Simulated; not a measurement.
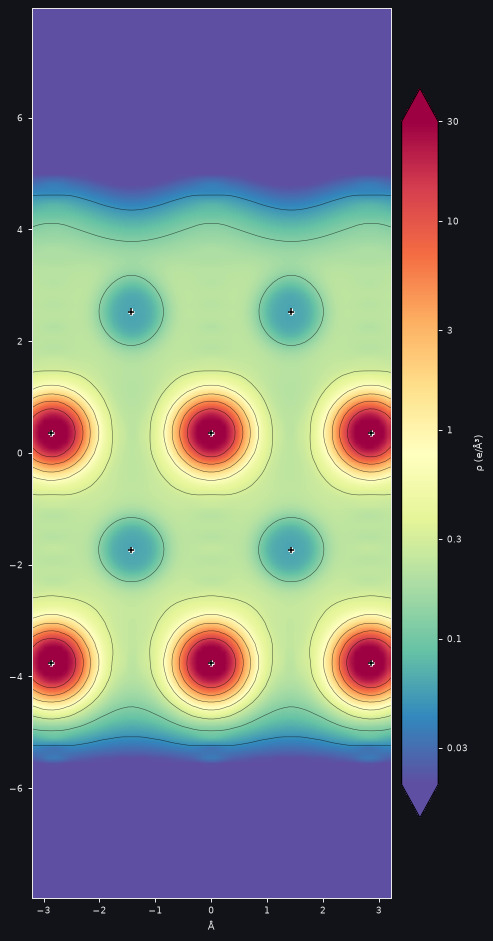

The valence charge density (pseudo) on a plane through atoms (crosses mark nuclei in the plane).

All numbers below come from DFT PBEsol, scalar-relativistic, plane waves, PAW.

Candidates:
A. Al$_{4}$Ni$_{4}$B (slab), a = 2.86 Å, b = 4.05 Å, c = 25.07 Å, α = 90.00°, β = 90.00°, γ = 90.00°. Relaxed with some atoms or directions held in place (force components of up to 0.7 eV/Å remain); computed without spin polarisation.
B. Bi$_{2}$Te$_{3}$, a = 4.38 Å, b = 4.38 Å, c = 30.32 Å, α = 90.00°, β = 90.00°, γ = 120.00°. Space group R-3m.

### Which system is this?

Candidate A: Al$_{4}$Ni$_{4}$B on the (010) plane of the calculation cell, a cut from vacuum to vacuum, which holds Ni and Al. Al–Ni (2.48 Å): ρ is about 0.31 e/Å³ halfway.

Timing: of two timed runs behind this (inputs of 5 to 9 atoms), the shorter took 3.6 min of wall time and the longer 5.8 min, on 1 to 2 threads of AMD EPYC 7R43 (Zen 3) or Intel Xeon Platinum 8375C (Ice Lake). The hosts were shared, and the program was a development build.
